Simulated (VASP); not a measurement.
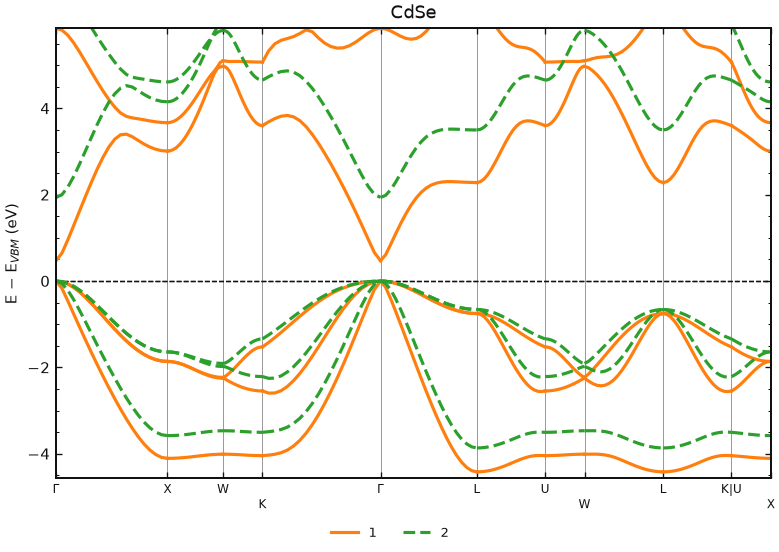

Band structures of zincblende CdSe, space group F-43m, 2 atoms in the primitive cell (cubic a = 6.093 Å), by two methods on the same cell. Each is counted from its own valence-band top.

Q: Which curve is which? The methods: PBEsol, TB-mBJ.

A: 1 is PBEsol; 2 is TB-mBJ. PBEsol gives a gap of 0.47 eV along the path and TB-mBJ gives a gap of 1.94 eV along the path.

Settings. PBEsol: VASP PAW PBE potentials, release 64 (Cd, Se), no spin polarisation, no spin-orbit coupling, 10×10×10 k mesh, 520 eV cutoff, Gaussian smearing of 0.02 eV (VASP). TB-mBJ: VASP PAW PBE potentials, release 64 (Cd, Se), no spin polarisation, no spin-orbit coupling, 10×10×10 k mesh, 520 eV cutoff, Gaussian smearing of 0.02 eV (VASP 6.6.1).

The PAW data sets were made with another functional. Spin-orbit coupling is left out, which matters for Se. The usual form of CdSe is wurtzite, though both occur. The cell was derived from a database entry in an earlier step, so it needn't be the measured one. TB-mBJ: this is a model potential built to give gaps, with no total energy. LDA, GGA and most meta-GGA functionals understate gaps.

Wall-clock times with 2 atoms in the input: PBEsol band structure, 95 s; TB-mBJ band structure, 3.9 min. They ran on one MPI rank of Intel Xeon Platinum 8259CL (Skylake/Cascade Lake). Launch command: `mpirun -np 1 vasp_std > vasp.out`. This isn't a like-for-like benchmark. The hosts were shared with other jobs, which can slow a run.
